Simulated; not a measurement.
# Zr: what the fields show

```
Zr
1.0
     4.23800    0.00000    0.00000
     0.00000    4.23800    0.00000
     0.00000    0.00000    4.23800
Zr
4
Direct
  0.00000 0.00000 0.00000
  0.50000 0.50000 0.00000
  0.50000 0.00000 0.50000
  0.00000 0.50000 0.50000
```

Space group Fm-3m; changed on purpose from its base cell (Mo replaced by Zr, lengths x 1.082, strained and moved within the space group); computed pressure about 19 GPa in this cell.

Method: DFT PBEsol, scalar-relativistic, plane waves, PAW.

In a PAW calculation such maps are meaningful between the atoms, not at the nuclei.

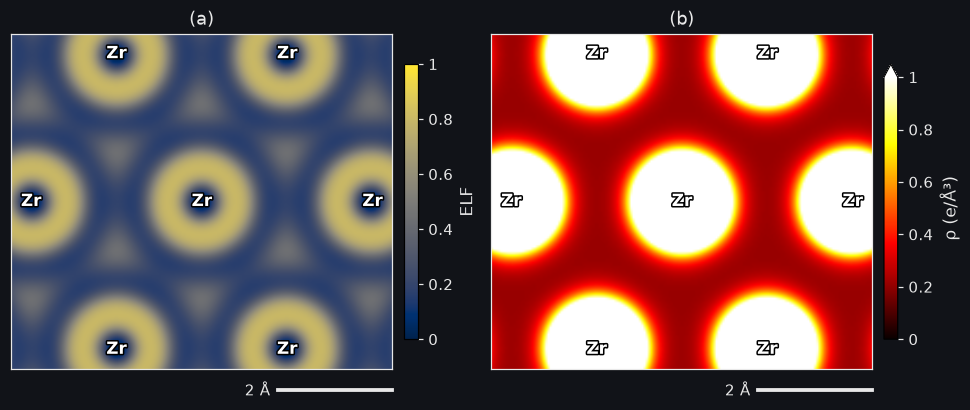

Figure 1. (a) ELF; (b) valence electron density on the (111) plane of the conventional cell.

> What do the fields say about this system?

- Atoms in the plane: Zr.
- Zr–Zr (3.00 Å): ρ is about 0.22 e/Å³ halfway; the ELF is about 0.20 at the midpoint (no localised pair shows between them).
- Between the atoms the lowest density in this plane is 0.21 e/Å³.
- The features right at Zr lie inside the PAW spheres, where the map follows smoothed inner orbitals and isn't to be read closely.

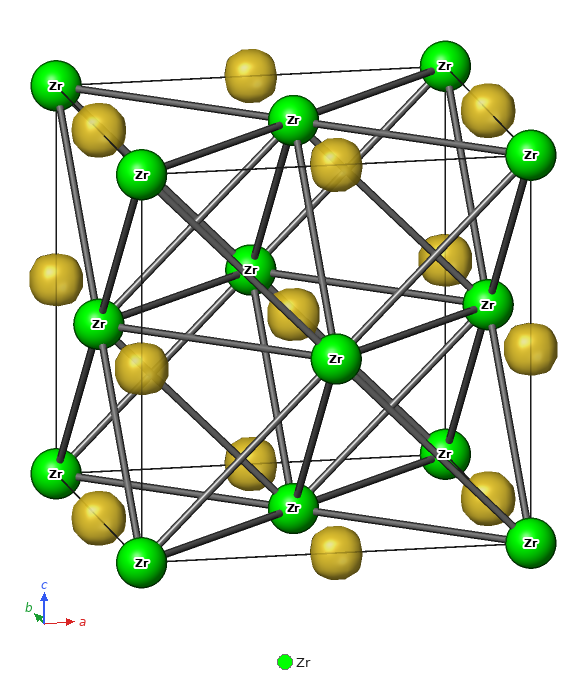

Figure 2. Isosurface of the ELF at 0.65 (yellow), seen slightly off an axis. Only the valence region is drawn (cores and ρ < 0.01 e/Å³ removed). Sticks mark near contacts.

> What do the ELF domains correspond to?

At this value the surface marks out four pockets between the atoms, centred on no nucleus (multi-centre or interstitial), counted in one cell of 4 atoms. Regions shared between cells count once. There are no localised bonds or lone pairs at this value.

> Does the calculation make it a metal, or give it a gap?

It has no gap at the Fermi level at this level of theory.

Run time: the PBEsol single point behind this took 5.3 s (wall time) on one thread (processor not recorded). Launch command: `dft run input.yaml --threads 1 --pin off --max-ram 1331MiB --backend cpu --events-out ev --progress --plain --runs-dir out`. The program was a development build.
